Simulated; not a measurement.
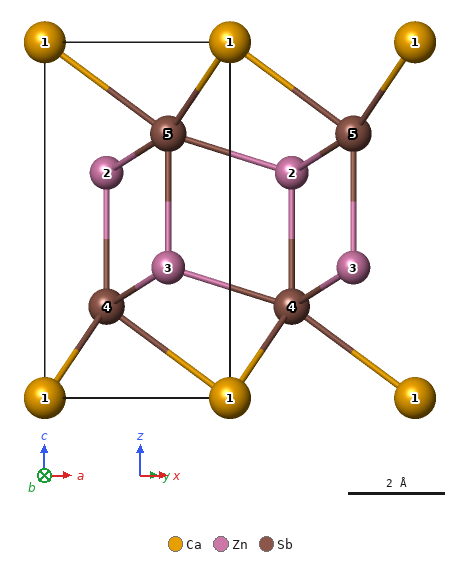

A scan of crystalline CaZn2Sb2 (P-3m1): the cell is strained along z alone, with the atoms kept at their fractional coordinates. x, y and z are the Cartesian axes of the input. The picture shows the reference cell. Style: ball-and-stick. Shown: the cell of the calculation, repeated 2 × 1 × 1 with one cell outlined, along the b axis.

All numbers below come from DFT PBE, scalar-relativistic, plane waves, PAW. (plane-wave cutoff 420 eV; k-point mesh 12 × 12 × 8; occupations gaussian; smearing width 0.15 eV; no spin polarisation). Energies (free energies at the smearing named) are counted from the relaxed crystal.

```
Ca Zn Sb
1.0
     4.49107    0.00000    0.00000
    -2.24554    3.88938    0.00000
     0.00000    0.00000    7.47441
Ca Zn Sb
1 2 2
Direct
  0.00000 0.00000 0.00000
  0.33333 0.66667 0.63321
  0.66667 0.33333 0.36679
  0.33333 0.66667 0.25708
  0.66667 0.33333 0.74292
```

Question: What energies does the calculation give (the strain: −0.040, −0.030, −0.020, 0.000, 0.010, 0.030, 0.040)?

Answer:
```tsv
strain	ΔE (meV/atom)
−0.040	12.7
−0.030	7.0
−0.020	3.1
0.000	0.0
0.010	0.6
0.030	5.5
0.040	9.6
```

Of the computed points the lowest is at the strain 0.00, 0.0 meV/atom. At the ends of the scan the energy is 12.7 meV/atom (−0.04) and 9.6 meV/atom (0.04). The curvature at zero strain, (1/V) d²E/dε², is about 85 GPa; it is C₃₃ with clamped ions. The distortion keeps the space group P-3m1. At the strain −0.04 the cell of the drawing goes c 7.474 → 7.175 Å.

The computed profile:

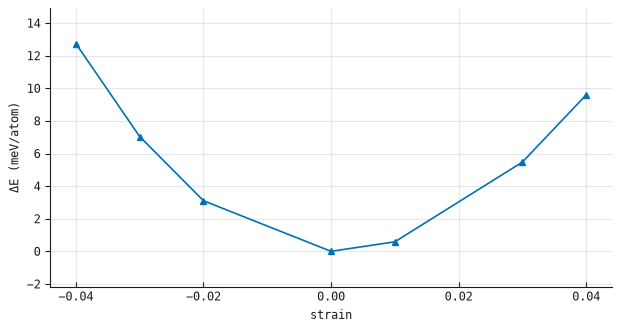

Cost: 7 of the runs behind this (PBE single point; inputs of 5 atoms) took 31 to 37 s of wall time each (median 35 s), on one thread (processor not recorded). The program was a development build.
